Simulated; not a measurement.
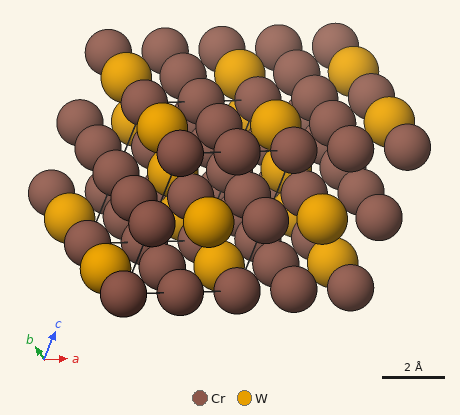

Starting structure of solid Cr₃W (set up in Pm-3m). A spheres-only model of the cell of the calculation, repeated 2 × 2 × 1 with one cell outlined, seen from a free direction.

Case: 2 of 8 Cr sites taken by W, cell and atoms relaxed.

Method: DFT PBEsol, scalar-relativistic, plane waves, PAW.

Input file:
```yaml
crystal:
  lattice:
    - [-3.6830865775, 3.6830865775, 0.0]
    - [-3.6830865775, 0.0, 3.6830865775]
    - [0.0, 3.6830865775, 3.6830865775]
  atoms:
    - { symbol: Cr, position: [0.0, 0.0, 0.0], spin: 3.0 }
    - { symbol: Cr, position: [0.5, 0.0, 0.0], spin: 3.0 }
    - { symbol: W, position: [0.0, 0.5, 0.0] }
    - { symbol: Cr, position: [0.0, 0.0, 0.5], spin: 3.0 }
    - { symbol: Cr, position: [0.5, 0.5, 0.0], spin: 3.0 }
    - { symbol: W, position: [0.5, 0.0, 0.5] }
    - { symbol: Cr, position: [0.0, 0.5, 0.5], spin: 3.0 }
    - { symbol: Cr, position: [0.5, 0.5, 0.5], spin: 3.0 }
basis:
  ecutwfc: 420
kpoints:
  mp_grid: { grid: [8, 8, 8] }
hamiltonian:
  xc: pbesol
scf:
  occupations: { method: gaussian, width: 0.1 }
output:
  forces: true
  stress: true
  eigenvalues: true
  populations: true
magnetization:
  spin_polarized: true
relax:
  adjacent_minimum: "off"
  f_tol: 0.015
  max_steps: 60
  cell: { stress_tol: 0.15 }
```

Command:
```bash
dft run input.yaml --threads 1 --pin off --max-ram 2560MiB --backend cpu --events-out ev --progress --plain --runs-dir out
```

Where does the relaxation end?

Answer. No atom moves by more than 0.005 Å relative to the cell. Cell: a = b = c 5.209 → 5.233 Å (+0.5 %). Volume +1.4 %. Some distances before and after: Cr1–Cr2 2.604 → 2.617 Å, Cr1–W3 2.604 → 2.617 Å. The space group stays Pm-3m (No. 221). After 2 accepted moves (3 points after the start) the energy has fallen by 17.2 meV per cell of the calculation. All forces vanish by symmetry, so only the cell relaxes. The pressure goes from 3.91 to 0.00 GPa. At 1 point the geometry stayed and the basis and grid were re-selected for the new cell (energy shift of 0.7 meV per cell of the calculation at most each time). The program noted that the starting moments weren't kept.

The PBEsol cell relaxation behind this (8 atoms in its input) needed 80 s (wall time) on one thread of Intel Xeon 6975P-C (Granite Rapids), with a peak memory of 0.69 GiB. The host was shared, and the program was a development build.
